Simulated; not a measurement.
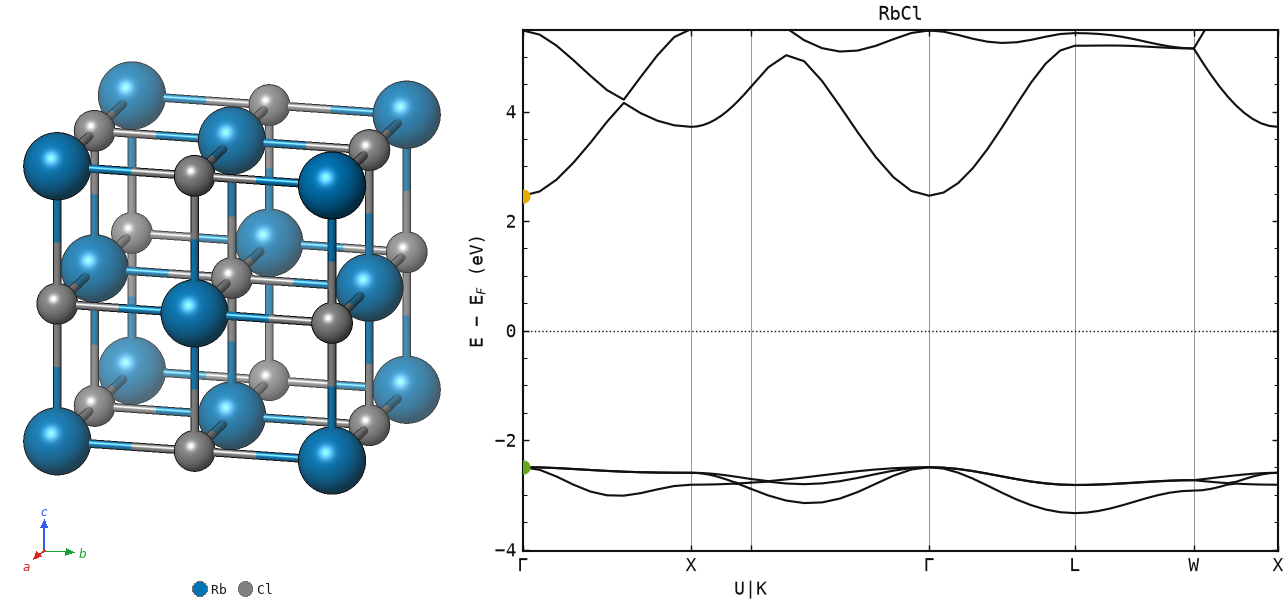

Describe the figure.

Band structure of rocksalt RbCl, space group Fm-3m, 2 atoms in the primitive cell, relaxed with r2SCAN (cubic a = 6.612 Å), beside the structure. Level of theory: PBE, built-in PAW set, no spin polarisation, no spin-orbit coupling, 6×6×6 k mesh, 420 eV cutoff, Fermi-Dirac smearing of 0.02 eV. Energies are counted from the Fermi level.

The bands leave a gap. The gap along this path is 4.96 eV and direct: both edges lie at Γ. Three bands meet at the valence-band top at Γ: it is triply degenerate (spin aside). The top valence band spans 0.3 eV and the lowest conduction band 2.7 eV; the flat valence band points to heavy, poorly mobile holes. The direct gaps are 8.02 eV at L, 6.32 eV at X and 4.96 eV at Γ.

LDA, GGA and most meta-GGA functionals understate gaps.

Run time: the PBE band structure behind this (2 atoms in its input) took 1.4 s of wall time on 2 threads of AMD EPYC 7R13 (Zen 3), with a peak memory of 0.44 GiB. The host was shared, and the program was a development build.
